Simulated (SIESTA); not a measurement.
System: GeSe₂, space group I-42d, 6 atoms in the primitive cell. The cell is scaled at fixed shape and fractional positions. At 28.11 Å³/atom, a = 5.937 Å, c = 9.571 Å (tetragonal axes). Computed with SIESTA: LDA, PseudoDojo 0.4 standard (LDA files), no spin polarisation, no spin-orbit coupling, 4×4×4 k mesh.

At 28.11 Å³/atom the lowest conduction levels at the points plotted lie 1.55 eV (Z), 1.58 eV (Γ), 1.78 eV (X) and 1.96 eV (P) above the valence top at Γ.

Question: How does each level move from 26.42 Å³/atom to 29.80 Å³/atom?

Answer: Z falls by 0.32 eV, Γ falls by 0.55 eV, X falls by 0.38 eV and P falls by 0.43 eV. Straight lines against ln V have slopes of −2.6 eV at Z, −4.6 eV at Γ, −3.2 eV at X and −3.6 eV at P. Going by straight lines between the points, the lowest is the one at Z up to about 28.52 Å³/atom and the one at Γ beyond. With the valence top at Γ, the lowest of these transitions turns from indirect to direct near 28.52 Å³/atom.

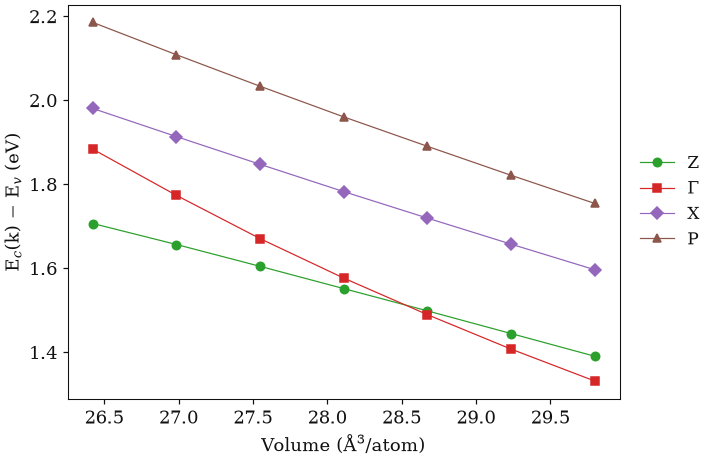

Lowest conduction level at each named k point, counted from the valence-band top at Γ. In reduced coordinates of the cell that was run, Z is (0.5, 0.5, −0.5), X is (0, 0, 0.5) and P is (0.25, 0.25, 0.25).

```csv
volume,Z (eV),Γ (eV),X (eV),P (eV)
26.42 Å³/atom,1.71,1.88,1.98,2.18
26.99 Å³/atom,1.66,1.77,1.91,2.11
27.55 Å³/atom,1.60,1.67,1.85,2.03
28.11 Å³/atom,1.55,1.58,1.78,1.96
28.67 Å³/atom,1.50,1.49,1.72,1.89
29.24 Å³/atom,1.44,1.41,1.66,1.82
29.80 Å³/atom,1.39,1.33,1.60,1.75
```

The basis of atomic orbitals isn't converged, which shifts gaps and empty levels. Spin-orbit coupling is left out, which matters for Se and Ge. LDA, GGA and most meta-GGA functionals understate gaps. The cell comes from a database of computed structures, and whether it is the stable form of this composition wasn't checked.

Cost: 7 timed runs behind this (LDA single point; inputs of 6 atoms) needed 80 to 93 s of wall time each (median 83 s), on one thread of Arm Neoverse V1. Launch command of the longest: `siesta GeSe2.fdf > GeSe2.out 2>&1`. The hosts were shared with other jobs, which can slow a run.
